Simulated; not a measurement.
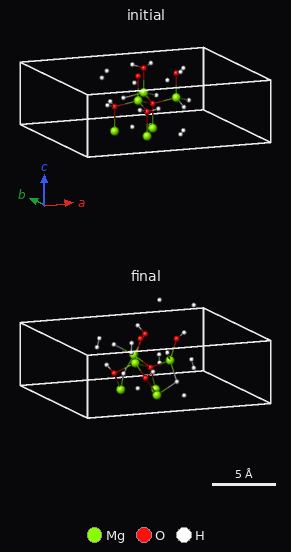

The structure of a wire of composition Mg3H8O3 before (top) and after (bottom) a relaxation, at one scale.

A ball-and-stick model of the cell of the calculation, with the vacuum cut short (origin shifted), seen slightly off an axis.

Case: wire along [0 0 1], 12 atoms a period, capped with H.

Level of theory: DFT PBE, scalar-relativistic, plane waves, PAW.

The input:
```yaml
crystal:
  lattice:
    - [16.8, 0.0, 0.0]
    - [0.0, 15.7, 0.0]
    - [0.0, 0.0, 5.1181270582]
  atoms:
    - { symbol: Mg, position: [0.4506683519, 0.3476141539, 0.0061832458] }
    - { symbol: Mg, position: [0.3520050558, 0.5304771692, 0.0061832458] }
    - { symbol: Mg, position: [0.5493316481, 0.5304771692, 0.0061832458] }
    - { symbol: Mg, position: [0.4506683519, 0.4695228308, 0.5061832458] }
    - { symbol: Mg, position: [0.6479949442, 0.4695228308, 0.5061832458] }
    - { symbol: Mg, position: [0.5493316481, 0.6523858461, 0.5061832458] }
    - { symbol: O, position: [0.4506683519, 0.3476141539, 0.3984167542] }
    - { symbol: O, position: [0.3520050558, 0.5304771692, 0.3984167542] }
    - { symbol: O, position: [0.5493316481, 0.5304771692, 0.3984167542] }
    - { symbol: O, position: [0.4506683519, 0.4695228308, 0.8984167542] }
    - { symbol: O, position: [0.6479949442, 0.4695228308, 0.8984167542] }
    - { symbol: O, position: [0.5493316481, 0.6523858461, 0.8984167542] }
    - { symbol: H, position: [0.3654709689, 0.2949790776, 0.9131251033] }
    - { symbol: H, position: [0.535865735, 0.2949790776, 0.9131251033] }
    - { symbol: H, position: [0.2668076728, 0.4778420929, 0.9131251033] }
    - { symbol: H, position: [0.3520050558, 0.6357473219, 0.9131251033] }
    - { symbol: H, position: [0.6479949442, 0.3642526781, 0.4131251033] }
    - { symbol: H, position: [0.7331923272, 0.5221579071, 0.4131251033] }
    - { symbol: H, position: [0.464134265, 0.7050209224, 0.4131251033] }
    - { symbol: H, position: [0.6345290311, 0.7050209224, 0.4131251033] }
    - { symbol: H, position: [0.4026209906, 0.317930419, 0.4508972183] }
    - { symbol: H, position: [0.4987157133, 0.317930419, 0.4508972183] }
    - { symbol: H, position: [0.3039576945, 0.5007934343, 0.4508972183] }
    - { symbol: H, position: [0.3520050558, 0.589844639, 0.4508972183] }
    - { symbol: H, position: [0.6479949442, 0.410155361, 0.9508972183] }
    - { symbol: H, position: [0.6960423055, 0.4992065657, 0.9508972183] }
    - { symbol: H, position: [0.5012842867, 0.682069581, 0.9508972183] }
    - { symbol: H, position: [0.5973790094, 0.682069581, 0.9508972183] }
basis:
  ecutwfc: 420
kpoints:
  mp_grid: { grid: [1, 1, 7] }
hamiltonian:
  xc: pbe
scf:
  occupations: { method: gaussian, width: 0.05 }
output:
  forces: true
  stress: true
  eigenvalues: true
  populations: true
  write_density: true
  write_potential: true
  elf: true
  volumetric_format: npy
relax:
  adjacent_minimum: "off"
  f_tol: 0.02
  max_steps: 45
  cell: { fix: [a, b, alpha, beta, gamma], stress_tol: 0.03 }
```

Launched with:
```bash
dft run input.yaml --threads 4 --pin off --max-ram 11264MiB --backend cpu --events-out ev --progress --plain --runs-dir out
```

Question: Summarise the run.

Answer: The energy falls by 9.387 eV per cell of the calculation in 31 accepted moves (35 points after the start). The largest force component goes from 1.4 to 0.011 eV/Å. The line search rejected the trial steps at points 9, 25, 29 of the run, counted from 0. At 1 point the geometry stayed and the basis and grid were re-selected for the new cell (energy shift of 6.5 meV per cell of the calculation at most each time). The largest moves relative to the centre of the atoms, 2.14 Å, are those of H21, H23, H26 and H28. Largest moves by element: H 2.14 Å, Mg 1.07 Å, O 0.47 Å. Along the periodic axis the drawn cell goes c 5.118 → 5.163 Å (+0.9 %). Among the contacts that change: O11–H26 0.970 → 3.210 Å, Mg1–H17 3.924 → 1.986 Å, H13–H21 2.473 → 0.753 Å, Mg1–H13 1.720 → 3.108 Å. New near contacts form, among them: H13–H21 (2.47 → 0.75 Å), H15–H23 (2.47 → 0.75 Å), H18–H26 (2.47 → 0.75 Å), H20–H28 (2.47 → 0.75 Å). Near contacts open, among them: Mg1–H13 (1.72 → 3.11 Å), Mg2–H15 (1.72 → 3.11 Å), Mg5–H18 (1.72 → 3.11 Å), Mg6–H20 (1.72 → 3.11 Å). Bond angles that change, for instance: O7–Mg1–H14 106.1° → 145.5°, Mg1–O10–Mg3 112.6° → 88.3°, Mg3–O10–Mg4 106.1° → 128.7°.

The PBE cell relaxation behind this (28 atoms in its input) took 6.8 min (wall time) on 4 threads of Intel Xeon 6975P-C (Granite Rapids), with a peak memory of 2.4 GiB. The host was shared with other jobs. The program was a development build.
